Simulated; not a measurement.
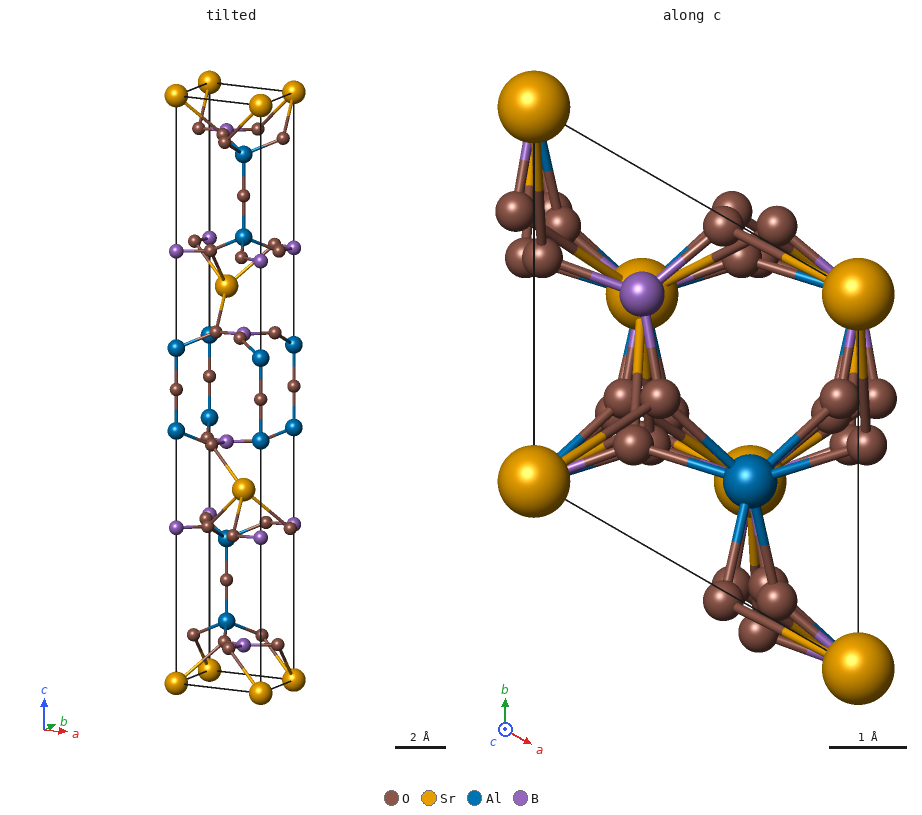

The crystal in a ball-and-stick representation, seen slightly off an axis and along the c axis. The edges of the conventional unit cell are marked. Cell: a = 4.87 Å, b = 4.87 Å, c = 23.76 Å, α = 90.00°, β = 90.00°, γ = 120.00°.

Where the cell comes from: a structure as deposited in the Crystallography Open Database, scaled to 97.8 % of the listed volume. No relaxation was applied. It went into a calculation with the program.

**Describe the arrangement of the atoms.**

The formula is SrAl$_{2}$B$_{2}$O$_{7}$. It is rhombohedral (trigonal R), space group R32 (No. 155). With Z = 3, the cell contains 3 Sr, 6 Al, 6 B, 21 O. The Sr atoms are each bonded to six O in a trigonal prismatic arrangement at about 2.6 Å. The coordination shell of Al holds four O in a tetrahedral arrangement at about 1.7 Å. About every B there are three O in a trigonal planar arrangement at about 1.4 Å. O takes two kinds of site: 3b with two Al in a linear arrangement at about 1.7 Å; 18f with one Sr, one Al and one B (about 2.6 Å to Sr, 1.7 Å to Al, 1.4 Å to B). With all bonds counted the structure is a three-dimensional framework. Leaving out the bonds to Sr, what remains is Al2B2O7 layers parallel to (001).

Setup: unnamed code, DFT, PAW plane waves, PBE; a 420 eV plane-wave basis, k-points about 0.25 Å⁻¹ apart, Fermi-Dirac smearing of 0.1 eV, no spin polarisation.

**Does it come out as a metal, or with a gap?**

An insulator at this level, with a gap of 4.30 eV on the k-mesh.

**How are the electrons shared out in a Bader analysis?**

Sr +1.65 e; Al +2.55 e; B +2.36 e; O -1.64 e.

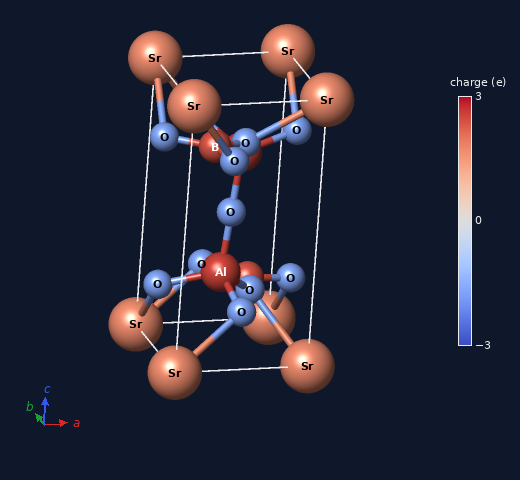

The atoms coloured by those charges. The run's cell of 12 atoms is drawn, so axes and origin can differ from the first picture.

**Does the calculation find this structure at rest?**

No. The largest force is 1.99 eV/Å. The pressure is 7.4 GPa, so the cell would expand.

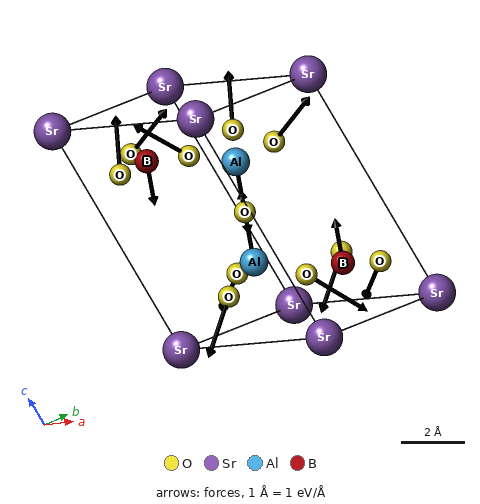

The forces as arrows. The run's cell of 12 atoms is drawn, so axes and origin can differ from the first picture.

Run time: the run behind this (12 atoms in its input) needed 2.2 min of wall time on one thread (processor not recorded). The program was a development build.
